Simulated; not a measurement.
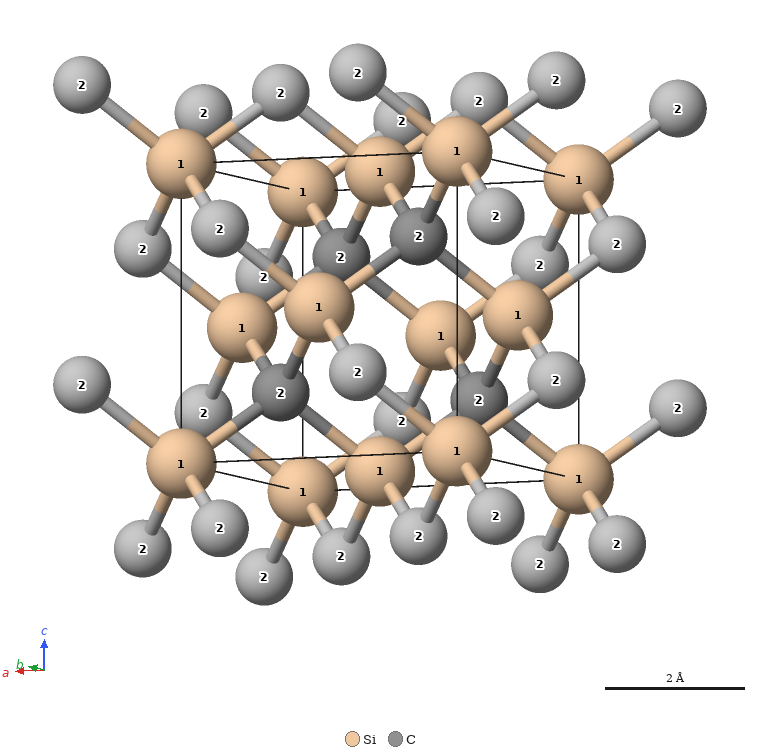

The input geometry (ball-and-stick view of the cell 4 times as large as that of the calculation, set on its symmetry axes, seen at an oblique angle; neighbours outside the cell are drawn fainter; atoms are numbered from 1 in the order of the input). An atom can appear more than once, as a periodic image. Near neighbours in the periodic cell (some may lie outside the picture): Si has 4 C at 1.89 Å; C has 4 Si at 1.89 Å.

Single-point calculation of SiC

System: SiC (F-43m, 2 atoms in the cell).
Method: DFT PBEsol, scalar-relativistic, plane waves, PAW, no spin polarisation.

The structure derives from an entry of the Crystallography Open Database. It belongs to a series of runs on one base structure; here: band edges and mean potential of the bulk. Figures and captions count atoms from 1; the log counts them from 0 in places.

The program's output
```
Engine: dft, x86_64-unknown-linux-gnu
Pseudopotentials: kind: paw
Pseudopotential: Si, paw, valence charge 4, recommended cutoff 420 eV (normal), Si.paw
Pseudopotential: C, paw, valence charge 4, recommended cutoff 420 eV (normal), C.paw
Functional definition: PBEsol
  exchange = pbesol_x
  correlation = pbesol_c
Crystal: 2 atoms, lattice volume = 20.673 Å³
Basis set: ecut = 420 eV, 411 PW (Γ), exchange–correlation on 48×48×48 points (8 copies of the dense FFT grid, shifted against one another)
Bands: 8, of which v1, the nominal top of the filled ones, is band 4 counted from 1 (3 counted from 0)
Symmetry: 24 space group operations
Space group: F-43m (ITA 216), of the structure as read, at distance tolerance 2.7e-5 Å
k-points: 72 of 1728 (time reversal used)
Non-local potential: Si, projectors of the file, l = 0: 2, l = 1: 2, l = 2: 2
Non-local potential: C, projectors of the file, l = 0: 2, l = 1: 2, l = 2: 1
PAW form: soft (Blöchl's): semilocal exchange-correlation on the pseudo side does not see the compensation charge
PAW frozen core: Si, regenerated for the run's functional, and the local potential with it (the file was generated under x = pbe(κ = 0.804, μ = 0.2195149727645171), c = pbe(β = 0.06672455060314922))
PAW frozen core: C, regenerated for the run's functional, and the local potential with it (the file was generated under x = pbe(κ = 0.804, μ = 0.2195149727645171), c = pbe(β = 0.06672455060314922))
PAW one-centre angular grid: Si, 110 points (default); XC on 64 Gauss nodes
PAW one-centre angular grid: C, 110 points (default); XC on 64 Gauss nodes
Initial density: superposition of atomic densities (neutral atoms: chi_scale 0, normalization atom), corrected by the library's trained network
Initial wavefunctions: pseudopotential atomic-orbital guess
Functional: x = pbesol(κ = 0.804, μ = 0.12345679012345678), c = pbesol(β = 0.046)
SCF iter   1: F=—  HF=-868.711041 eV  |F-HF|=—  |Δ(HF+E_count)|=         —  Δρ=8.24e-3  dr2=1.69e-2  ethr=1.77e-3  ⟨swp⟩=6.1  Hψ=4849  notcnv=0
preconditioner: auto → none  [insulator: Δε(μ)=1.137 eV  Ē_g=13.955 eV  σ=0.020 eV  W_gap=1.00  n_scr=0 (ndim 8)  ℏωp=23.1 eV  f_vac=0.000  D(μ)=0.00/eV (n_scr^D=0)  ε∞_Penn≈3.7]
SCF iter   2: F=—  HF=-868.706427 eV  |F-HF|=—  |Δ(HF+E_count)|=   4.61e-3  Δρ=2.41e-3  dr2=9.91e-4  ethr=2.12e-4  ⟨swp⟩=2.5  Hψ=1551  notcnv=0
SCF iter   3: F=—  HF=-868.706151 eV  |F-HF|=—  |Δ(HF+E_count)|=   2.76e-4  Δρ=7.39e-4  dr2=7.18e-5  ethr=1.24e-5  ⟨swp⟩=2.5  Hψ=1086  notcnv=0
SCF iter   4: F=—  HF=-868.706152 eV  |F-HF|=—  |Δ(HF+E_count)|=   1.73e-6  Δρ=1.01e-4  dr2=9.44e-7  ethr=8.97e-7  ⟨swp⟩=2.0  Hψ=864  notcnv=0
iter 5 did not close the SCF: its close was put off for the readings that it lacked (scf_convergence_deferred on its scf_iter line)
SCF iter   5: F=-868.706153 eV  HF=-868.706153 eV  |F-HF|=6.47e-9  |Δ(HF+E_count)|=   6.41e-7  Δρ=8.10e-6  dr2=1.23e-8  ethr=1.18e-8  ⟨swp⟩=2.2  Hψ=850  notcnv=0
SCF iter   6: F=-868.706153 eV  HF=-868.706153 eV  |F-HF|=5.81e-11  |Δ(HF+E_count)|=   2.99e-9  Δρ=1.99e-6  dr2=5.40e-10  ethr=1.54e-10  ⟨swp⟩=4.9  Hψ=2647  notcnv=0
SCF 1 converged in 6 iterations: F = -868.706153 eV  dr2 = 5.40e-10
  greatest PAW one-centre occupation: 0.643 electrons in one spin orbital (limit 2), on the C atom at site 1 (counted from 0), in its partial waves of l = 0
```

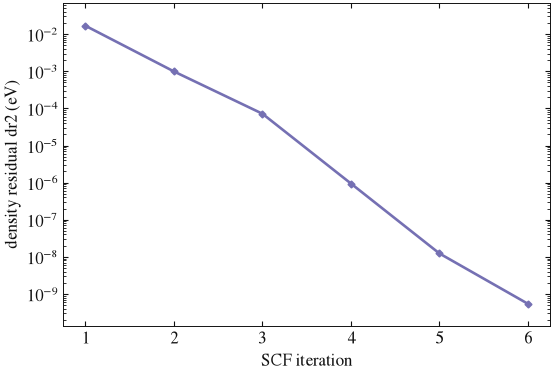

Convergence of the self-consistent field: density residual dr2 against the SCF iteration. The residual falls at every step.

```
NSCF: frozen V_eff on 16 k-points
NSCF: frozen V_eff on 16 k-points
NSCF: frozen V_eff on 16 k-points
NSCF: frozen V_eff on 12 k-points
NSCF: frozen V_eff on 5 k-points
NSCF: frozen V_eff on 11 k-points
NSCF: frozen V_eff on 9 k-points
NSCF: frozen V_eff on 5 k-points
NSCF: frozen V_eff on 11 k-points
NSCF: frozen V_eff on 6 k-points
NSCF: frozen V_eff on 4 k-points
NSCF: frozen V_eff on 2 k-points
NSCF: frozen V_eff on 6 k-points
NSCF: frozen V_eff on 4 k-points
NSCF: frozen V_eff on 2 k-points
NSCF: frozen V_eff on 5 k-points
NSCF: frozen V_eff on 2 k-points
NSCF: frozen V_eff on 5 k-points
NSCF: frozen V_eff on 2 k-points
NSCF: frozen V_eff on 6 k-points
NSCF: frozen V_eff on 4 k-points
NSCF: frozen V_eff on 2 k-points
NSCF: frozen V_eff on 5 k-points
NSCF: frozen V_eff on 2 k-points
NSCF: frozen V_eff on 5 k-points
NSCF: frozen V_eff on 2 k-points
NSCF: frozen V_eff on 4 k-points
NSCF: frozen V_eff on 3 k-points
NSCF: frozen V_eff on 6 k-points
NSCF: frozen V_eff on 2 k-points
NSCF: frozen V_eff on 3 k-points
NSCF: frozen V_eff on 3 k-points
SCF converged after 6 iterations
Free energy (F): -868.706153 eV
Harris-Foulkes:  -868.706153 eV  (|F-HF|=5.81e-11)
Internal energy: -868.706153 eV  (E = F + TS)
E sigma→0 (E₀):  -868.706153 eV
Fermi energy:    10.051345 eV
--- Per-component energies (eV) ---
  E_band       = 28.144726
  E_kinetic    = 135.299888
  E_local      = -103.733681  (includes V_loc(G=0)·N_el)
  E_nonlocal   = 51.991974
  E_hartree    = 31.525486
  E_xc         = -104.625673
  E_vxc        = -109.155361  (∫ρ·V_xc dr)
  E_paw        = -594.345126  (= ΣΔE_a)
  E_vpaw       = -9.308957  (= ΣTr[D̂ρ^β])
  E_aug_tail   = 0.000015  (compensation charges beyond the density's cutoff)
  E_ewald      = -284.871697
  E_core_change = 0.052661  (= ΣΔE_core)
  E_smearing   = -0.000000  (= −TS)
  E_closure    = -0.000000  (closes the sum)
  Σ components = -868.706153   (vs F -868.706153, Δ=0.00e0)
--- Forces (eV/Å), atoms counted from 1 ---
  atom   1  Si    -0.00000000     0.00000000     0.00000000
  atom   2  C      0.00000000    -0.00000000    -0.00000000
  max |Σ_I F_I| component: 1.11e-16 eV/Å
--- Stress (GPa, compression-positive) ---
        0.024346       0.000000      -0.000000
       -0.000000       0.024346       0.000000
       -0.000000       0.000000       0.024346
  P = ⅓ Tr σ = 0.0243 GPa (0.243 kbar)
--- Band table (eV; the first three rows and the last of 72) ---
  k-point 0: bands = ["-5.9986", "9.4298", "9.4298", "9.4298", "15.6079", "16.6790", "16.6790", "16.6790"]
  k-point 1: bands = ["-5.8621", "8.6983", "9.3341", "9.3341", "15.8440", "16.8335", "16.8555", "16.8555"]
  k-point 2: bands = ["-5.4566", "7.0456", "9.0976", "9.0976", "15.7090", "17.1974", "17.1974", "17.7216"]
  k-point 71: bands = ["-0.6872", "2.3871", "4.3774", "4.6831", "14.5512", "18.8010", "18.8519", "19.0614"]
```

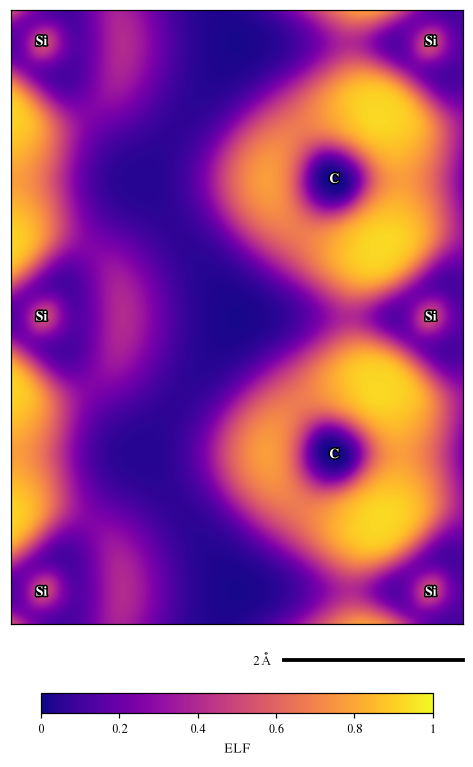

ELF on the (110) plane of the conventional cell. Si–C (1.89 Å): the ELF peaks at about 0.95 between the atoms, which marks localised, shared-pair bonding. The plotted fields are those of the smooth pseudo-waves, so they aren't physical inside the PAW spheres.

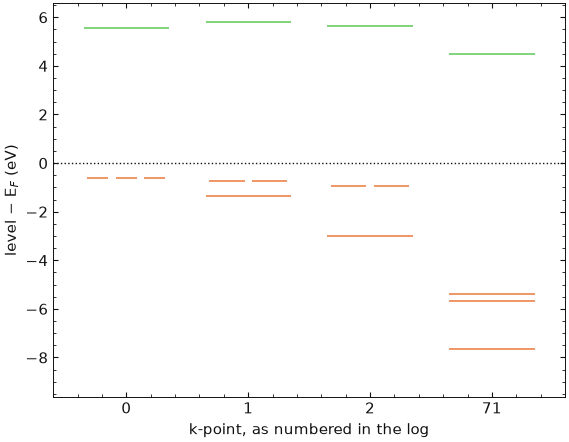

Kohn–Sham levels near the Fermi level (dotted) at the few k-points that the log prints; levels within 0.02 eV of each other stand side by side. Among these points the highest filled and lowest empty levels are 5.12 eV apart; the gap on the full mesh, 1.24 eV, has an edge at a point that isn't printed.

This output came from the following input.

Input
```yaml
crystal:
  lattice:
    - [0.0, 2.1783275175, 2.1783275175]
    - [2.1783275175, 0.0, 2.1783275175]
    - [2.1783275175, 2.1783275175, 0.0]
  atoms:
    - { symbol: Si, position: [0.0, 0.0, 0.0] }
    - { symbol: C, position: [0.75, 0.75, 0.75] }
basis:
  ecutwfc: 420
kpoints:
  mp_grid: { grid: [12, 12, 12] }
  band_path: { path: [VBM, CBM], npoints: 2 }
hamiltonian:
  xc: pbesol
scf:
  occupations: { method: gaussian, width: 0.02 }
output:
  forces: true
  stress: true
  eigenvalues: true
  write_density: true
  write_potential: true
  elf: true
  volumetric_format: npy
```

Run as:
```bash
dft run input.yaml --threads 4 --pin off --max-ram 10240MiB --backend cpu --events-out ev --progress --plain --runs-dir out
```

Key numbers

- outcome: converged
- space group (tolerance 0.01 Å): F-43m (216)
- electrons treated: 8
- free energy: −868.7062 eV
- Fermi energy: 10.051 eV
- gap on the k-point mesh: 1.24 eV
- gap on the band path: 1.24 eV
- pressure: 0.02 GPa
- largest force (length of the vector): under 0.001 eV/Å
- hardware: 4 threads of Intel Xeon @ 2.50GHz (Skylake/Cascade Lake), 32 GiB of memory available, shared host
- wall time: 2.5 s (CPU time 6.8 s)
- peak memory: 0.33 GiB
